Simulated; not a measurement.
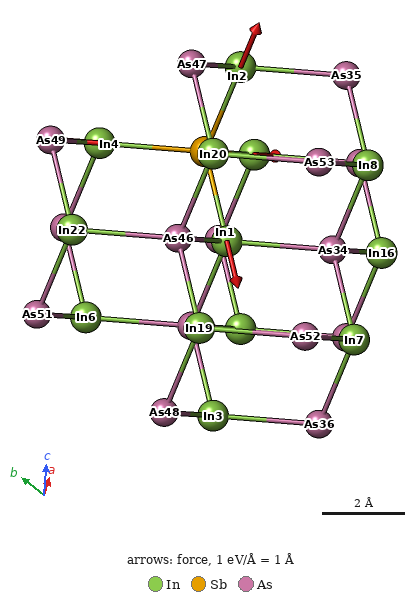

Starting geometry of a defect cell of composition In$_{27}$SbAs$_{26}$ with the computed forces as red arrows. The picture is a ball-and-stick view of the atoms within 5.8 Å of the atom that moves most (axes of the cell of the calculation), seen from a free direction.

Method: DFT, PBE, plane-wave PAW, default files, scalar-relativistic. Settings: plane-wave cutoff 420 eV; k-point mesh 2 × 2 × 2; occupations fermi dirac; smearing width 0.01 eV; no spin polarisation; atoms relaxed in a fixed cell; force threshold 0.03 eV/Å; at most 40 steps.

> What follows when this structure is relaxed?

It isn't relaxed: the largest force vector, on In atoms, is 1.39 eV/Å. The atoms end up moving mostly along the starting forces (cosine between the two patterns 0.95). After 3 geometry steps the energy has fallen by 0.334 eV per cell of the calculation. Largest force component: 0.8 eV/Å at the start, 0.0038 eV/Å at the end. The largest moves, 0.13 Å, are those of In atoms. By element the largest moves are In 0.13 Å, As 0.03 Å. Sb stays in place. The cell stays as it was. Some distances before and after: In–Sb 2.614 → 2.740 Å, As–In 2.614 → 2.599 Å. Among the angles between lasting bonds that change: In–As–In 109.5° → 106.5°, Sb–In–As 109.5° → 107.0°, As–In–As 109.5° → 111.8°. Cost: 2.3 min on 4 threads of AMD EPYC 9R14 (Zen 4), on a shared host, peak memory 7.9 GiB.
